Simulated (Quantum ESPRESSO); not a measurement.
## Band-structure run of LiBr

System: LiBr (Fm-3m, 2 atoms in the cell).
Method: Kohn-Sham DFT of a periodic cell, PBEsol, GBRV 1.5 PBEsol, no spin polarisation (Quantum ESPRESSO 7.5).

The structure derives from an entry of the Crystallography Open Database.

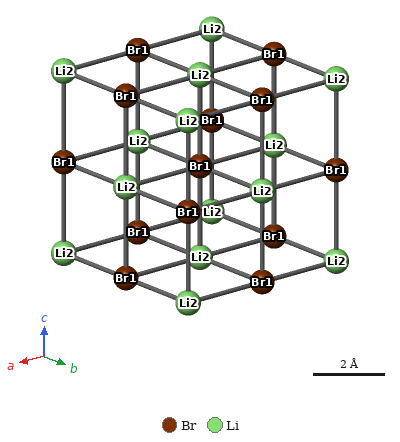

*The structure (ball-and-stick view of the cell 4 times as large as that of the calculation, set on its symmetry axes, seen at an oblique angle; atoms are numbered from 1 in the order of the input). An atom can appear more than once, as a periodic image.*

Near neighbours in the periodic cell (some may lie outside the picture): Br has 6 Li at 2.75 Å; Li has 6 Br at 2.75 Å.

The input:
```
&CONTROL
  calculation = 'scf'
  prefix = 'pwscf'
  outdir = './tmp'
  pseudo_dir = './pseudo'
  tprnfor = .true.
  tstress = .true.
  disk_io = 'low'
/
&SYSTEM
  ibrav = 0
  nat = 2
  ntyp = 2
  ecutwfc = 45
  ecutrho = 360
  nbnd = 10
  occupations = 'smearing'
  smearing = 'fd'
  degauss = 0.00367493
/
&ELECTRONS
  conv_thr = 4d-10
  electron_maxstep = 120
  mixing_beta = 0.5
/
ATOMIC_SPECIES
Br    79.9040 br_pbesol_v1.4.uspp.F.UPF
Li     6.9400 li_pbesol_v1.4.uspp.F.UPF
CELL_PARAMETERS angstrom
   0.0000000000    2.7506500000    2.7506500000
   2.7506500000    0.0000000000    2.7506500000
   2.7506500000    2.7506500000    0.0000000000
ATOMIC_POSITIONS crystal
Br     0.5000000000    0.5000000000    0.5000000000
Li     0.0000000000    0.0000000000    0.0000000000
K_POINTS automatic
8 8 8 0 0 0
```

File bands.in:
```
&CONTROL
  calculation = 'bands'
  prefix = 'pwscf'
  outdir = './tmp'
  pseudo_dir = './pseudo'
  disk_io = 'low'
  verbosity = 'high'
/
&SYSTEM
  ibrav = 0
  nat = 2
  ntyp = 2
  ecutwfc = 45
  ecutrho = 360
  nbnd = 10
  occupations = 'smearing'
  smearing = 'fd'
  degauss = 0.00367493
/
&ELECTRONS
  conv_thr = 1d-08
  electron_maxstep = 120
  mixing_beta = 0.5
  diago_full_acc = .true.
  startingwfc = 'random'
/
ATOMIC_SPECIES
Br    79.9040 br_pbesol_v1.4.uspp.F.UPF
Li     6.9400 li_pbesol_v1.4.uspp.F.UPF
CELL_PARAMETERS angstrom
   0.0000000000    2.7506500000    2.7506500000
   2.7506500000    0.0000000000    2.7506500000
   2.7506500000    2.7506500000    0.0000000000
ATOMIC_POSITIONS crystal
Br     0.5000000000    0.5000000000    0.5000000000
Li     0.0000000000    0.0000000000    0.0000000000
K_POINTS crystal
60
 0.0000000000  0.0000000000  0.0000000000 1
 0.0625000000  0.0000000000  0.0625000000 1
 0.1250000000  0.0000000000  0.1250000000 1
 0.1875000000  0.0000000000  0.1875000000 1
 0.2500000000  0.0000000000  0.2500000000 1
 0.3125000000  0.0000000000  0.3125000000 1
 0.3750000000  0.0000000000  0.3750000000 1
 0.4375000000  0.0000000000  0.4375000000 1
 0.5000000000  0.0000000000  0.5000000000 1
 0.5000000000  0.0625000000  0.5625000000 1
 0.5000000000  0.1250000000  0.6250000000 1
 0.5000000000  0.1875000000  0.6875000000 1
 0.5000000000  0.2500000000  0.7500000000 1
 0.4375000000  0.3125000000  0.7500000000 1
 0.3750000000  0.3750000000  0.7500000000 1
 0.3375000000  0.3375000000  0.6750000000 1
 0.3000000000  0.3000000000  0.6000000000 1
 0.2625000000  0.2625000000  0.5250000000 1
 0.2250000000  0.2250000000  0.4500000000 1
 0.1875000000  0.1875000000  0.3750000000 1
 0.1500000000  0.1500000000  0.3000000000 1
 0.1125000000  0.1125000000  0.2250000000 1
 0.0750000000  0.0750000000  0.1500000000 1
 0.0375000000  0.0375000000  0.0750000000 1
 0.0000000000  0.0000000000  0.0000000000 1
 0.0625000000  0.0625000000  0.0625000000 1
 0.1250000000  0.1250000000  0.1250000000 1
 0.1875000000  0.1875000000  0.1875000000 1
 0.2500000000  0.2500000000  0.2500000000 1
 0.3125000000  0.3125000000  0.3125000000 1
 0.3750000000  0.3750000000  0.3750000000 1
 0.4375000000  0.4375000000  0.4375000000 1
 0.5000000000  0.5000000000  0.5000000000 1
 0.5250000000  0.4500000000  0.5250000000 1
 0.5500000000  0.4000000000  0.5500000000 1
 0.5750000000  0.3500000000  0.5750000000 1
 0.6000000000  0.3000000000  0.6000000000 1
 0.6250000000  0.2500000000  0.6250000000 1
 0.5833333333  0.2500000000  0.6666666667 1
 0.5416666667  0.2500000000  0.7083333333 1
 0.5000000000  0.2500000000  0.7500000000 1
 0.5000000000  0.2857142857  0.7142857143 1
 0.5000000000  0.3214285714  0.6785714286 1
 0.5000000000  0.3571428571  0.6428571429 1
 0.5000000000  0.3928571429  0.6071428571 1
 0.5000000000  0.4285714286  0.5714285714 1
 0.5000000000  0.4642857143  0.5357142857 1
 0.5000000000  0.5000000000  0.5000000000 1
 0.4821428571  0.4821428571  0.5357142857 1
 0.4642857143  0.4642857143  0.5714285714 1
 0.4464285714  0.4464285714  0.6071428571 1
 0.4285714286  0.4285714286  0.6428571429 1
 0.4107142857  0.4107142857  0.6785714286 1
 0.3928571429  0.3928571429  0.7142857143 1
 0.3750000000  0.3750000000  0.7500000000 1
 0.6250000000  0.2500000000  0.6250000000 1
 0.5937500000  0.1875000000  0.5937500000 1
 0.5625000000  0.1250000000  0.5625000000 1
 0.5312500000  0.0625000000  0.5312500000 1
 0.5000000000  0.0000000000  0.5000000000 1
```

Launched with:
```bash
OMP_NUM_THREADS=1 mpirun -n 2 pw.x -nk 2 -in pw.in > pw.out
OMP_NUM_THREADS=1 mpirun -n 2 pw.x -nk 2 -in bands.in > bands.out
```

Log:
```
This program is part of the open-source Quantum ESPRESSO suite
     for quantum simulation of materials; please cite
         "P. Giannozzi et al., J. Phys.:Condens. Matter 21 395502 (2009);
         "P. Giannozzi et al., J. Phys.:Condens. Matter 29 465901 (2017);
         "P. Giannozzi et al., J. Chem. Phys. 152 154105 (2020);
          URL
     in publications or presentations arising from this work. More details at

     Message from routine setup:
     using ibrav=0 with symmetry is DISCOURAGED, use correct ibrav instead

     K-points division:     npool     =       2
     Subspace diagonalization in iterative solution of the eigenvalue problem:
     a serial algorithm will be used

     G-vector sticks info
     --------------------
     sticks:   dense  smooth     PW     G-vecs:    dense   smooth      PW
     Sum        1345     673    211                32455    11575    1989

     Using Slab Decomposition

     bravais-lattice index     =            0
     lattice parameter (alat)  =       7.3510  a.u.
     unit-cell volume          =     280.8876 (a.u.)^3
     number of atoms/cell      =            2
     number of atomic types    =            2
     number of electrons       =        10.00
     number of Kohn-Sham states=           10
     kinetic-energy cutoff     =      45.0000  Ry
     charge density cutoff     =     360.0000  Ry
     scf convergence threshold =      4.0E-10
     mixing beta               =       0.5000
     number of iterations used =            8  plain     mixing
     Exchange-correlation= SLA  PW   PSX  PSC
                           (   1   4  10   8   0   0   0)

     celldm(1)=   7.351047  celldm(2)=   0.000000  celldm(3)=   0.000000
     celldm(4)=   0.000000  celldm(5)=   0.000000  celldm(6)=   0.000000

     crystal axes: (cart. coord. in units of alat)
               a(1) = (   0.000000   0.707107   0.707107 )
               a(2) = (   0.707107   0.000000   0.707107 )
               a(3) = (   0.707107   0.707107   0.000000 )

     reciprocal axes: (cart. coord. in units 2 pi/alat)
               b(1) = ( -0.707107  0.707107  0.707107 )
               b(2) = (  0.707107 -0.707107  0.707107 )
               b(3) = (  0.707107  0.707107 -0.707107 )

     PseudoPot. # 1 for Br read from file:
     br_pbesol_v1.4.uspp.F.UPF
     Pseudo is Ultrasoft + core correction, Zval =  7.0
     Generated by new atomic code, or converted to UPF format
     Using radial grid of  879 points,  6 beta functions with:
                l(1) =   0
                l(2) =   0
                l(3) =   1
                l(4) =   1
                l(5) =   2
                l(6) =   2
     Q(r) pseudized with  8 coefficients,  rinner =    1.200   1.200   1.200
                                                       1.200   1.200

     PseudoPot. # 2 for Li read from file:
     li_pbesol_v1.4.uspp.F.UPF
     Pseudo is Ultrasoft, Zval =  3.0
     Generated by new atomic code, or converted to UPF format
     Using radial grid of  751 points,  5 beta functions with:
                l(1) =   0
                l(2) =   0
                l(3) =   0
                l(4) =   1
                l(5) =   1
     Q(r) pseudized with 10 coefficients,  rinner =    1.150   1.150   1.150

     atomic species   valence    mass     pseudopotential
     Br                7.00    79.90400     Br( 1.00)
     Li                3.00     6.94000     Li( 1.00)

     48 Sym. Ops., with inversion, found

   Cartesian axes

     site n.     atom                  positions (alat units)
         1        Br     tau(   1) = (   0.7071068   0.7071068   0.7071068  )
         2        Li     tau(   2) = (   0.0000000   0.0000000   0.0000000  )

     number of k points=    29  Fermi-Dirac smearing, width (Ry)=  0.0037
                       cart. coord. in units 2pi/alat
        k(    1) = (   0.0000000   0.0000000   0.0000000), wk =   0.0039062
        k(    2) = (   0.0883883   0.0883883  -0.0883883), wk =   0.0312500
        k(    3) = (   0.1767767   0.1767767  -0.1767767), wk =   0.0312500
        k(    4) = (   0.2651650   0.2651650  -0.2651650), wk =   0.0312500
        k(    5) = (  -0.3535534  -0.3535534   0.3535534), wk =   0.0156250
        k(    6) = (   0.1767767   0.0000000   0.0000000), wk =   0.0234375
        k(    7) = (   0.2651650   0.0883883  -0.0883883), wk =   0.0937500
        k(    8) = (   0.3535534   0.1767767  -0.1767767), wk =   0.0937500
        k(    9) = (  -0.2651650  -0.4419417   0.4419417), wk =   0.0937500
        k(   10) = (  -0.1767767  -0.3535534   0.3535534), wk =   0.0937500
        k(   11) = (  -0.0883883  -0.2651650   0.2651650), wk =   0.0937500
        k(   12) = (   0.0000000  -0.1767767   0.1767767), wk =   0.0468750
        k(   13) = (   0.3535534   0.0000000   0.0000000), wk =   0.0234375
        k(   14) = (   0.4419417   0.0883883  -0.0883883), wk =   0.0937500
        k(   15) = (  -0.1767767  -0.5303301   0.5303301), wk =   0.0937500
        k(   16) = (  -0.0883883  -0.4419417   0.4419417), wk =   0.0937500
        k(   17) = (   0.0000000  -0.3535534   0.3535534), wk =   0.0468750
        k(   18) = (   0.5303301  -0.0000000   0.0000000), wk =   0.0234375
        k(   19) = (  -0.0883883  -0.6187184   0.6187184), wk =   0.0937500
        k(   20) = (   0.0000000  -0.5303301   0.5303301), wk =   0.0468750
        k(   21) = (  -0.7071068   0.0000000   0.0000000), wk =   0.0117188
        k(   22) = (   0.3535534   0.1767767   0.0000000), wk =   0.0937500
        k(   23) = (  -0.2651650  -0.4419417   0.6187184), wk =   0.1875000
        k(   24) = (  -0.1767767  -0.3535534   0.5303301), wk =   0.0937500
        k(   25) = (  -0.1767767  -0.5303301   0.7071068), wk =   0.0937500
        k(   26) = (  -0.0883883  -0.4419417   0.6187184), wk =   0.1875000
        k(   27) = (   0.0000000  -0.3535534   0.5303301), wk =   0.0937500
        k(   28) = (  -0.7071068   0.1767767  -0.0000000), wk =   0.0468750
        k(   29) = (  -0.7071068   0.3535534   0.0000000), wk =   0.0234375

     Dense  grid:    32455 G-vectors     FFT dimensions: (  45,  45,  45)

     Smooth grid:    11575 G-vectors     FFT dimensions: (  32,  32,  32)

     Initial potential from superposition of free atoms

     starting charge       9.5492, renormalised to      10.0000
     Starting wfcs are    9 randomized atomic wfcs +    1 random wfcs

     Self-consistent Calculation

     iteration #  1     ecut=    45.00 Ry     beta= 0.50
     Davidson diagonalization with overlap
     ethr =  1.00E-02,  avg # of iterations =  8.3

     Threshold (ethr) on eigenvalues was too large:
     Diagonalizing with lowered threshold

     Davidson diagonalization with overlap
     ethr =  1.76E-04,  avg # of iterations =  7.0

     total energy              =     -55.11140740 Ry
     estimated scf accuracy    <       0.01940455 Ry

     iteration #  2     ecut=    45.00 Ry     beta= 0.50
     Davidson diagonalization with overlap
     ethr =  1.94E-04,  avg # of iterations =  1.1

     total energy              =     -55.11007334 Ry
     estimated scf accuracy    <       0.00312205 Ry

     iteration #  3     ecut=    45.00 Ry     beta= 0.50
     Davidson diagonalization with overlap
     ethr =  3.12E-05,  avg # of iterations =  4.1

     total energy              =     -55.11041204 Ry
     estimated scf accuracy    <       0.00005558 Ry

     iteration #  4     ecut=    45.00 Ry     beta= 0.50
     Davidson diagonalization with overlap
     ethr =  5.56E-07,  avg # of iterations =  8.8

     total energy              =     -55.11052469 Ry
     estimated scf accuracy    <       0.00001068 Ry

     iteration #  5     ecut=    45.00 Ry     beta= 0.50
     Davidson diagonalization with overlap
     ethr =  1.07E-07,  avg # of iterations =  2.3

     total energy              =     -55.11052167 Ry
     estimated scf accuracy    <       0.00001231 Ry

     iteration #  6     ecut=    45.00 Ry     beta= 0.50
     Davidson diagonalization with overlap
     ethr =  1.07E-07,  avg # of iterations =  2.0

     total energy              =     -55.11052348 Ry
     estimated scf accuracy    <       0.00000014 Ry

     iteration #  7     ecut=    45.00 Ry     beta= 0.50
     Davidson diagonalization with overlap
     ethr =  1.42E-09,  avg # of iterations =  7.2

     total energy              =     -55.11052410 Ry
     estimated scf accuracy    <       0.00000005 Ry

     iteration #  8     ecut=    45.00 Ry     beta= 0.50
     Davidson diagonalization with overlap
     ethr =  5.07E-10,  avg # of iterations =  2.8

     total energy              =     -55.11052409 Ry
     estimated scf accuracy    <       0.00000004 Ry

     iteration #  9     ecut=    45.00 Ry     beta= 0.50
     Davidson diagonalization with overlap
     ethr =  3.86E-10,  avg # of iterations =  2.0

     End of self-consistent calculation

          k = 0.0000 0.0000 0.0000 (  1459 PWs)   bands (ev):

   -41.7804 -11.5457   1.9139   1.9139   1.9139   6.6783  12.3194  14.1213
    14.1213  14.1213

          k = 0.0884 0.0884-0.0884 (  1429 PWs)   bands (ev):

   -41.7803 -11.4820   1.3143   1.8707   1.8707   7.2161  11.5601  12.1593
    12.1594  13.2715

          k = 0.1768 0.1768-0.1768 (  1423 PWs)   bands (ev):

   -41.7799 -11.3207   0.2076   1.7727   1.7727   7.7257  11.0459  11.0459
    11.5245  14.2003

          k = 0.2652 0.2652-0.2652 (  1423 PWs)   bands (ev):

   -41.7795 -11.1472  -0.6771   1.6825   1.6825   7.5308  10.2321  10.2321
    12.7797  15.2945

          k =-0.3536-0.3536 0.3536 (  1458 PWs)   bands (ev):

   -41.7793 -11.0713  -1.0080   1.6472   1.6472   7.3787   9.9521   9.9521
    13.5682  15.8180

          k = 0.1768 0.0000 0.0000 (  1427 PWs)   bands (ev):

   -41.7802 -11.4602   1.3616   1.7180   1.7180   7.4946  11.3175  11.6734
    12.3881  12.3881

          k = 0.2652 0.0884-0.0884 (  1425 PWs)   bands (ev):

   -41.7799 -11.3297   0.5025   1.5484   1.6144   8.2489  10.5939  10.7938
    12.0004  13.0523

          k = 0.3536 0.1768-0.1768 (  1424 PWs)   bands (ev):

   -41.7795 -11.1568  -0.3985   1.4213   1.4589   8.2631   9.9509  11.0842
    11.6372  14.2636

          k =-0.2652-0.4419 0.4419 (  1440 PWs)   bands (ev):

   -41.7792 -11.0447  -0.8791   1.2135   1.4935   8.0216   9.8064  10.4327
    13.0038  15.3082

          k =-0.1768-0.3536 0.3536 (  1434 PWs)   bands (ev):

   -41.7793 -11.0708  -0.7646   1.1147   1.6333   8.0453  10.1162  10.2481
    12.7510  15.8409

          k =-0.0884-0.2652 0.2652 (  1427 PWs)   bands (ev):

   -41.7796 -11.2163  -0.1102   1.1943   1.8049   8.2362  10.5898  10.7176
    11.4799  13.9606

          k = 0.0000-0.1768 0.1768 (  1432 PWs)   bands (ev):

   -41.7800 -11.3849   0.7586   1.4907   1.9073   7.8617  10.9899  11.4376
    11.6608  12.9015

          k = 0.3536 0.0000 0.0000 (  1427 PWs)   bands (ev):

   -41.7797 -11.2386   0.2870   1.2887   1.2887   8.9575  10.0063  10.1904
    12.8840  12.8840

          k = 0.4419 0.0884-0.0884 (  1427 PWs)   bands (ev):

   -41.7794 -11.0936  -0.3047   0.9968   1.1372   8.8447   9.8316  10.6210
    12.5435  13.7385

          k =-0.1768-0.5303 0.5303 (  1439 PWs)   bands (ev):

   -41.7791 -10.9784  -0.6565   0.5533   1.1618   8.6090  10.1923  11.5360
    11.6945  14.5362

          k =-0.0884-0.4419 0.4419 (  1438 PWs)   bands (ev):

   -41.7791 -10.9685  -0.5782   0.2218   1.3524   8.5995  10.5919  11.0156
    12.1715  14.9362

          k = 0.0000-0.3536 0.3536 (  1428 PWs)   bands (ev):

   -41.7793 -11.0703  -0.3097   0.4134   1.6195   8.7229  10.6260  10.9670
    11.1380  14.6194

          k = 0.5303-0.0000 0.0000 (  1431 PWs)   bands (ev):

   -41.7792 -10.9910  -0.6445   0.9078   0.9078   8.3787   9.1554  12.0358
    13.7472  13.7472

          k =-0.0884-0.6187 0.6187 (  1436 PWs)   bands (ev):

   -41.7790 -10.9089  -0.8361   0.5751   0.8720   8.3197   9.3684  12.5571
    13.3034  14.2093

          k = 0.0000-0.5303 0.5303 (  1448 PWs)   bands (ev):

   -41.7790 -10.8997  -0.6145   0.0385   1.0435   8.4521  10.5241  12.1591
    12.3614  13.8389

          k =-0.7071 0.0000 0.0000 (  1428 PWs)   bands (ev):

   -41.7789 -10.8791  -1.0132   0.7615   0.7615   8.0707   8.8662  13.3991
    14.2846  14.2846

          k = 0.3536 0.1768 0.0000 (  1421 PWs)   bands (ev):

   -41.7796 -11.1910   0.0022   1.0027   1.5573   8.9789  10.0042  10.3800
    12.0487  13.3807

          k =-0.2652-0.4419 0.6187 (  1436 PWs)   bands (ev):

   -41.7793 -11.0437  -0.5053   0.6451   1.3908   8.9818   9.7652  10.9500
    11.8747  14.5272

          k =-0.1768-0.3536 0.5303 (  1440 PWs)   bands (ev):

   -41.7791 -10.9798  -0.7240   0.5462   1.2960   8.8363   9.7204  11.0605
    12.4692  15.3950

          k =-0.1768-0.5303 0.7071 (  1436 PWs)   bands (ev):

   -41.7791 -10.9771  -0.5802   0.5789   0.9976   8.8616   9.8097  10.9525
    12.9336  14.1404

          k =-0.0884-0.4419 0.6187 (  1435 PWs)   bands (ev):

   -41.7790 -10.9119  -0.5550   0.1038   0.9484   9.0363  10.4612  11.0815
    12.2411  14.7121

          k = 0.0000-0.3536 0.5303 (  1437 PWs)   bands (ev):

   -41.7790 -10.9406  -0.3575  -0.0790   1.1337   9.2443  10.2256  11.2076
    11.9191  15.3230

          k =-0.7071 0.1768-0.0000 (  1428 PWs)   bands (ev):

   -41.7789 -10.8815  -0.8117   0.4178   0.7591   8.5923   9.5903  12.4488
    12.7707  14.6546

          k =-0.7071 0.3536 0.0000 (  1424 PWs)   bands (ev):

   -41.7789 -10.8839  -0.2626  -0.2626   0.7568   9.8645  10.4032  11.2284
    11.2284  15.8424

     the Fermi energy is     5.3506 ev

!    total energy              =     -55.11052409 Ry
     estimated scf accuracy    <          1.2E-10 Ry
     smearing contrib. (-TS)   =      -0.00000000 Ry
     internal energy E=F+TS    =     -55.11052409 Ry

     The total energy is F=E-TS. E is the sum of the following terms:
     one-electron contribution =      -8.68735672 Ry
     hartree contribution      =       6.59644960 Ry
     xc contribution           =     -23.03767482 Ry
     ewald contribution        =     -29.98194216 Ry

     convergence has been achieved in   9 iterations

     Forces acting on atoms (cartesian axes, Ry/au):

     atom    1 type  1   force =    -0.00000000    0.00000000    0.00000000
     atom    2 type  2   force =     0.00000000   -0.00000000   -0.00000000

     Total force =     0.000000     Total SCF correction =     0.000000

     Computing stress (Cartesian axis) and pressure

          total   stress  (Ry/bohr**3)                   (kbar)     P=      -12.95
  -0.00008800  -0.00000000   0.00000000          -12.95       -0.00        0.00
  -0.00000000  -0.00008800   0.00000000           -0.00      -12.95        0.00
   0.00000000   0.00000000  -0.00008800            0.00        0.00      -12.95

=------------------------------------------------------------------------------=
   JOB DONE.
=------------------------------------------------------------------------------=
```

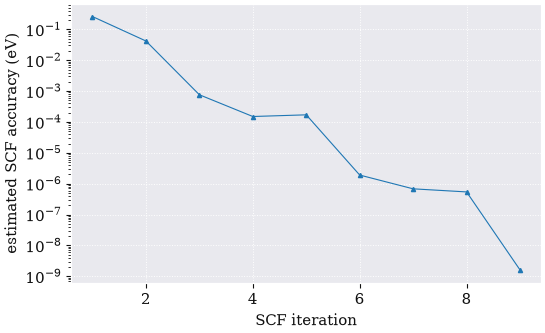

*Convergence of the self-consistent field: estimated SCF accuracy against the iteration.*

The field takes 9 iterations in all.

Results in brief:

| quantity | value |
| --- | --- |
| outcome | converged |
| space group (tolerance 0.01 Å) | Fm-3m (225) |
| electrons treated | 10 |
| free energy | −749.8169 eV |
| Fermi energy | 5.351 eV |
| gap on the k-point mesh | 4.76 eV |
| gap on the band path | 4.76 eV |
| pressure | −1.29 GPa |
| largest force (length of the vector) | under 0.001 eV/Å |
| hardware | 2 threads of Intel Xeon @ 2.50GHz (Skylake/Cascade Lake), 96 GiB of memory available, shared host |
| wall time | 23 s (CPU time 42 s) |
| peak memory | 0.24 GiB |

Remarks:

Further notes kept with the run: eigenvalues not converged.
